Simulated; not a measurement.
A series of calculations on MgSe

Part 1: Relaxation

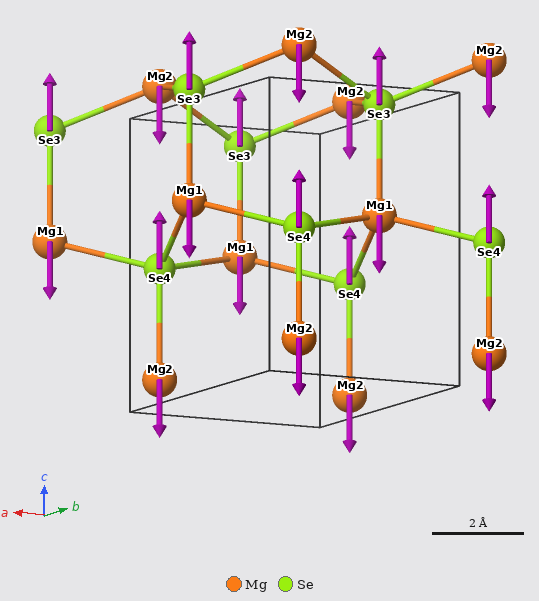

A relaxation of solid MgSe (set up in P6_3mc). The starting structure is drawn; purple arrows show the displacements (the part carried along by the change of the cell is left out), magnified 50 times.

The picture is a ball-and-stick view of the cell of the calculation, repeated 2 × 2 × 1 with one cell outlined, seen from a free direction.

Case: biaxial strain in the a-b plane of +2.0 %; c and atoms relaxed.

Level of theory: DFT PBE, scalar-relativistic, plane waves, PAW. (plane-wave cutoff 420 eV; k-point mesh 6 × 6 × 4; occupations gaussian; smearing width 0.02 eV; no spin polarisation; cell relaxed at fixed a, b, gamma; force threshold 0.008 eV/Å; at most 40 steps)

> What did the optimiser do to the structure, and how much energy did it gain?

The largest moves relative to the cell, 0.027 Å, are those of Mg1, Mg2, Se3 and Se4. Mg1 goes along −c. By element the largest moves are Mg 0.027 Å, Se 0.027 Å. Cell: a = b unchanged at 4.341 Å, c 6.783 → 6.737 Å (−0.7 %). Volume −0.7 %. Near-neighbour distances that change, for instance: Mg1–Se3 2.569 → 2.605 Å, Mg1–Se4 2.638 → 2.620 Å. The space group stays P6_3mc (No. 186). The energy falls by 2.3 meV per atom in 2 accepted moves (3 points after the start). Largest force component: 0.19 eV/Å at the start, 0.0049 eV/Å at the end. Pressure: −1.10 GPa at the start and −0.94 GPa at the end. The SCF was repeated once at an unchanged geometry on a basis and grid sized afresh for the cell, which shifted the energy by less than 0.05 meV per atom at most. Cost: 25 s on 1 thread of Arm Neoverse V2 (shared host), peak memory 0.35 GiB.

Part 2: Relaxation

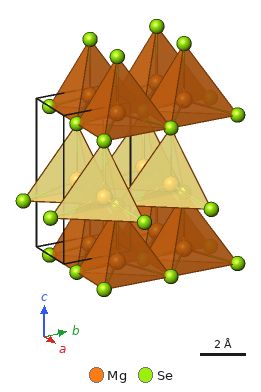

Crystalline MgSe (set up in P6_3mc), before the relaxation. The picture is a polyhedral view of the cell of the calculation, repeated 2 × 2 × 1 with one cell outlined, seen slightly off an axis.

The calculation used an electronic-structure code, DFT PBE, scalar-relativistic, plane waves, PAW; settings changed.

Input file:
```yaml
crystal:
  lattice:
    - [4.3407632045, 0.0, 0.0]
    - [-2.1703816023, 3.7592112069, 0.0]
    - [0.0, 0.0, 6.7825011772]
  atoms:
    - { symbol: Mg, position: [0.6666666667, 0.3333333333, 0.4981002212] }
    - { symbol: Mg, position: [0.3333333333, 0.6666666667, 0.9981002212] }
    - { symbol: Se, position: [0.6666666667, 0.3333333333, 0.8768997788] }
    - { symbol: Se, position: [0.3333333333, 0.6666666667, 0.3768997788] }
basis:
  ecutwfc: 420
kpoints:
  mp_grid: { grid: [6, 6, 4] }
hamiltonian:
  xc: pbe
scf:
  occupations: { method: gaussian, width: 0.02 }
  mixing: { preconditioner: none }
output:
  forces: true
  eigenvalues: true
  stress: true
relax:
  adjacent_minimum: "off"
  f_tol: 0.008
  max_steps: 40
  cell: { stress_tol: 0.015, fix: [a, b, gamma] }
```

Run as
```bash
dft run input.yaml --threads 1 --pin off --max-ram 2560MiB --backend cpu --events-out ev --progress --plain --runs-dir out
```

Predict the outcome.

The largest moves relative to the cell, 0.027 Å, are those of Mg1, Mg2, Se3 and Se4. Se3 goes along +c. Largest moves by element: Se 0.027 Å, Mg 0.027 Å. The volume changes by −0.7 %, with a = b unchanged at 4.341 Å, c 6.783 → 6.737 Å (−0.7 %). Among the contacts that change: Mg1–Se3 2.569 → 2.605 Å, Mg1–Se4 2.638 → 2.620 Å. The space group stays P6_3mc (No. 186). The energy falls by 2.3 meV per atom in 2 accepted moves (3 points after the start). Largest force component: 0.19 eV/Å at the start, 0.0049 eV/Å at the end. Pressure: −1.10 GPa at the start and −0.94 GPa at the end. The SCF was repeated once at an unchanged geometry on a basis and grid sized afresh for the cell, which shifted the energy by less than 0.05 meV per atom at most.

Part 3: A change

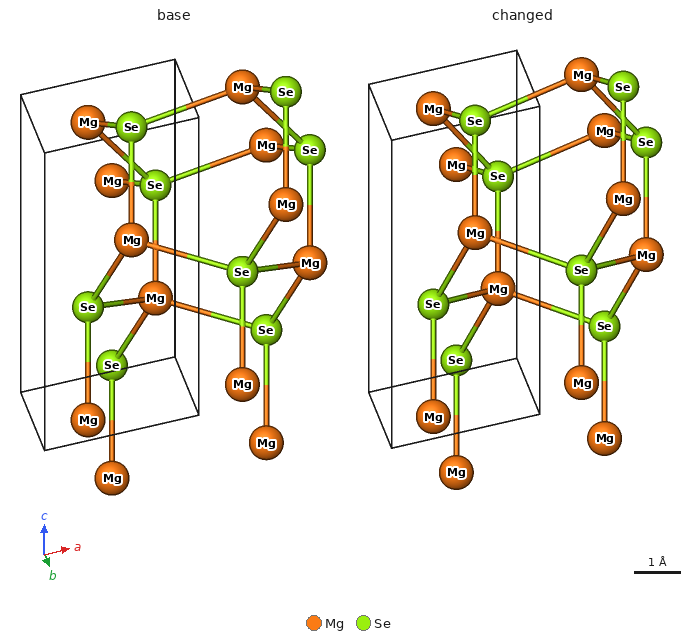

Left: solid MgSe (set up in P6_3mc). Right: the same structure after one change, at the same scale. The picture is a ball-and-stick view of the cell of the calculation, repeated 2 × 2 × 1 with one cell outlined, seen from a free direction.

Method: DFT PBE, scalar-relativistic, plane waves, PAW. Settings: plane-wave cutoff 420 eV; k-point mesh 6 × 6 × 4; occupations gaussian; smearing width 0.02 eV; no spin polarisation.

**What distinguishes the right structure from the left one?**

Biaxial strain in the a–b plane, −4.0 %, is applied. The c axis and the atoms are relaxed.

**What does the change do?**

The volume changes by −4.6 %, with a = b 4.256 → 4.085 Å (−4.0 %), c 6.865 → 7.104 Å (+3.5 %). The largest moves relative to the cell, 0.053 Å, are those of Mg and Se atoms. By element the largest moves are Mg 0.053 Å, Se 0.053 Å. Near-neighbour distances before and after: Mg–Se 2.596 → 2.549 to 2.585 Å. The space group stays P6_3mc (No. 186). It costs 22.5 meV per atom. Pressure: 0.0 GPa before, 2.3 GPa after. The principal stresses (compression positive) are 0.0 GPa along c and 3.4 GPa across it.
